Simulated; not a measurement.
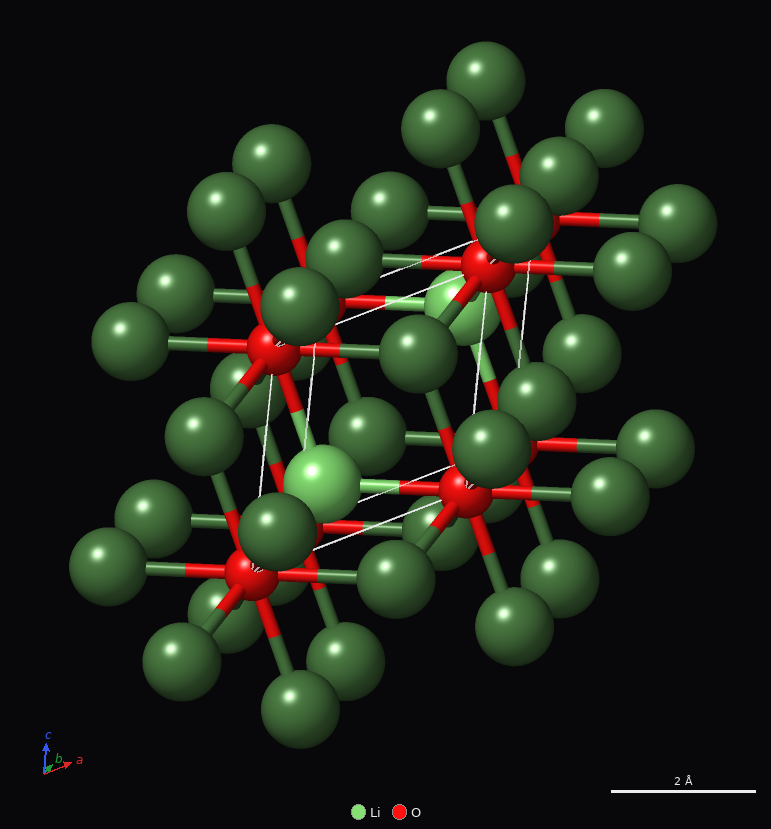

Figure: ball-and-stick view slightly off an axis. Lines trace the edges of the simulation cell. Every bond is drawn to its end, so some atoms lie outside the box, in fainter colours.

The calculation's input:
```yaml
crystal:
  lattice:
    - [0.0, 2.3441425, 2.378785]
    - [2.3441425, 0.0, 2.378785]
    - [2.3441425, 2.3441425, 0.0]
  atoms:
    - { symbol: Li, position: [0.25, 0.25, 0.25] }
    - { symbol: Li, position: [0.75, 0.75, 0.75] }
    - { symbol: O, position: [0.0, 0.0, 0.0] }
basis:
  ecutwfc: 500
kpoints:
  mp_grid: { grid: [8, 8, 8] }
hamiltonian:
  xc: r2scan
scf:
  occupations: { method: gaussian, width: 0.05 }
output:
  forces: true
  stress: true
  eigenvalues: true
  write_density: true
  write_potential: true
  elf: true
  volumetric_format: npy
```
Run as:
```sh
dft run input.yaml --threads 1 --pin off --max-ram 2560MiB --backend cpu --events-out ev --progress --plain --runs-dir out
```

The numbers come from DFT r2SCAN, scalar-relativistic, plane waves, PAW, using wavefunction cutoff 500 eV, k-point mesh 8×8×8, Gaussian smearing of 0.05 eV, no spin polarisation.

Q: What is the band gap, if any?

A: An insulator at this level, with a gap of 5.51 eV on the k-mesh (the true edges may lie between mesh points, so the gap can be somewhat smaller).

Q: How far is the cell from zero pressure?

A: The computed pressure is -6.5 GPa (stretched: it would shrink). The stress isn't hydrostatic: its largest component is 8.3 GPa in size.

Its origin is a structure as deposited in the Crystallography Open Database. The cell was then strained or its atoms displaced on purpose. It went into a calculation with the program.

At this level of theory the run's own cell isn't at rest (stretched, at -7 GPa), so its distances can differ from those at equilibrium, the more so the softer the solid.

The r2SCAN single point behind this (3 atoms in its input) took 3.2 s on one thread of Arm Neoverse V1, with a peak memory of 0.35 GiB. The host was shared, so the time is rough. The program was a development build.
